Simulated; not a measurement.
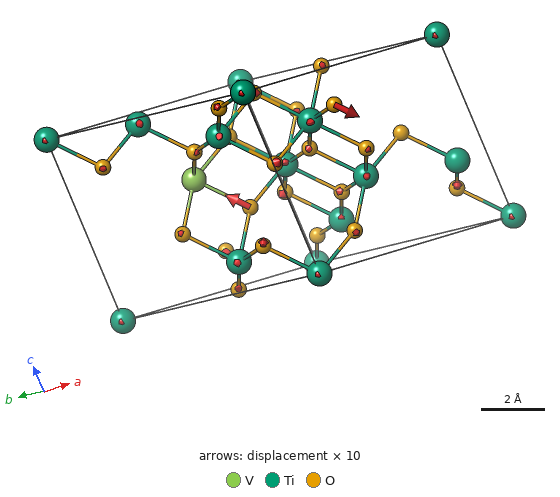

A relaxation of a defect cell of composition Ti9VO20. The starting structure is drawn; red arrows show the displacements, magnified 10 times.

Style: ball-and-stick. Shown: the cell of the calculation, from a free direction.

The calculation used DFT PBE, scalar-relativistic, plane waves, PAW.

The input:
```yaml
crystal:
  lattice:
    - [-1.8996000593, -5.6988001778, 4.8488720583]
    - [-5.6988001778, 1.8996000593, -4.8488720583]
    - [5.6988001778, -1.8996000593, -4.8488720583]
  atoms:
    - { symbol: V, position: [0.4, 0.8, 0.6], spin: 2.0 }
    - { symbol: Ti, position: [0.0, 0.0, 0.0] }
    - { symbol: Ti, position: [0.2, 0.4, 0.8] }
    - { symbol: Ti, position: [0.8, 0.6, 0.2] }
    - { symbol: Ti, position: [0.6, 0.2, 0.4] }
    - { symbol: Ti, position: [0.5, 0.25, 0.75] }
    - { symbol: Ti, position: [0.1, 0.45, 0.15] }
    - { symbol: Ti, position: [0.3, 0.85, 0.95] }
    - { symbol: Ti, position: [0.9, 0.05, 0.35] }
    - { symbol: Ti, position: [0.7, 0.65, 0.55] }
    - { symbol: O, position: [0.5, 0.043518464, 0.543518464] }
    - { symbol: O, position: [0.1, 0.243518464, 0.943518464] }
    - { symbol: O, position: [0.3, 0.643518464, 0.743518464] }
    - { symbol: O, position: [0.9, 0.843518464, 0.143518464] }
    - { symbol: O, position: [0.7, 0.443518464, 0.343518464] }
    - { symbol: O, position: [0.4, 0.593518464, 0.393518464] }
    - { symbol: O, position: [1.0, 0.793518464, 0.793518464] }
    - { symbol: O, position: [0.2, 0.193518464, 0.593518464] }
    - { symbol: O, position: [0.8, 0.393518464, 0.993518464] }
    - { symbol: O, position: [0.6, 0.993518464, 0.193518464] }
    - { symbol: O, position: [0.5, 0.456481536, 0.956481536] }
    - { symbol: O, position: [0.1, 0.656481536, 0.356481536] }
    - { symbol: O, position: [0.3, 0.056481536, 0.156481536] }
    - { symbol: O, position: [0.9, 0.256481536, 0.556481536] }
    - { symbol: O, position: [0.7, 0.856481536, 0.756481536] }
    - { symbol: O, position: [0.8, 0.806481536, 0.406481536] }
    - { symbol: O, position: [0.4, 0.006481536, 0.806481536] }
    - { symbol: O, position: [0.6, 0.406481536, 0.606481536] }
    - { symbol: O, position: [0.2, 0.606481536, 0.006481536] }
    - { symbol: O, position: [0.0, 0.206481536, 0.206481536] }
  host:
    lattice:
      - [-1.8996000593, 1.8996000593, 4.8488720583]
      - [1.8996000593, -1.8996000593, 4.8488720583]
      - [1.8996000593, 1.8996000593, -4.8488720583]
    atoms:
      - { symbol: Ti, position: [0.0, 0.0, 0.0] }
      - { symbol: Ti, position: [0.75, 0.25, 0.5] }
      - { symbol: O, position: [0.956481536, 0.456481536, 0.5] }
      - { symbol: O, position: [0.206481536, 0.206481536, 0.0] }
      - { symbol: O, position: [0.543518464, 0.043518464, 0.5] }
      - { symbol: O, position: [0.793518464, 0.793518464, 0.0] }
basis:
  ecutwfc: 420
  xc_grid: 2
kpoints:
  mp_grid: { grid: [2, 2, 2], shift: [0.5, 0.5, 0.5] }
hamiltonian:
  xc: pbe
scf:
  occupations: { method: gaussian, width: 0.02 }
  lower_state_search: "off"
output:
  forces: true
  stress: false
  eigenvalues: true
  populations: true
  charged_corrections:
    defect_position: [0.4, 0.8, 0.6]
    epsilon: [[79.0575, 0.0, 0.0], [0.0, 79.0575, 0.0], [0.0, 0.0, 32.9095]]
  write_density: true
  write_potential: true
  elf: true
  volumetric_format: npy
magnetization:
  spin_polarized: true
relax:
  adjacent_minimum: "off"
  f_tol: 0.03
  max_steps: 40
```

Launched with:
```bash
dft run input.yaml --threads 8 --pin off --max-ram 16384MiB --backend cpu --events-out ev --progress --plain --runs-dir out
```

Atoms of which element are displaced furthest, and by how much?

Oxygen: up to 0.092 Å, against 0.024 Å for titanium.

Describe the change and its energy.

Over 6 geometry steps the energy falls by 0.116 eV per cell of the calculation. The largest force component goes from 0.96 to 0.0084 eV/Å. The largest moves, 0.092 Å, are those of O16 and O27. O27 goes along [0 −1 −1]. By element the largest moves are O 0.092 Å, Ti 0.024 Å. V stays in place. The cell doesn't change. Near-neighbour distances that change, for instance: V1–O16 2.002 → 1.910 Å, Ti10–O16 1.946 → 1.984 Å, Ti10–O17 1.946 → 1.914 Å, Ti2–Ti8 3.080 → 3.109 Å. Bond angles that change, for instance: Ti7–O16–Ti10 154.9° → 150.7°, O11–Ti6–O27 77.5° → 74.8°, V1–O16–Ti7 102.5° → 104.7°. Cost: 67 s on 8 threads of Arm Neoverse V1, with other jobs on the host, peak memory 1.7 GiB.

Limits of the set-up: the periodic images lie only 7.7 Å apart, so the values are limited by the cell's size.
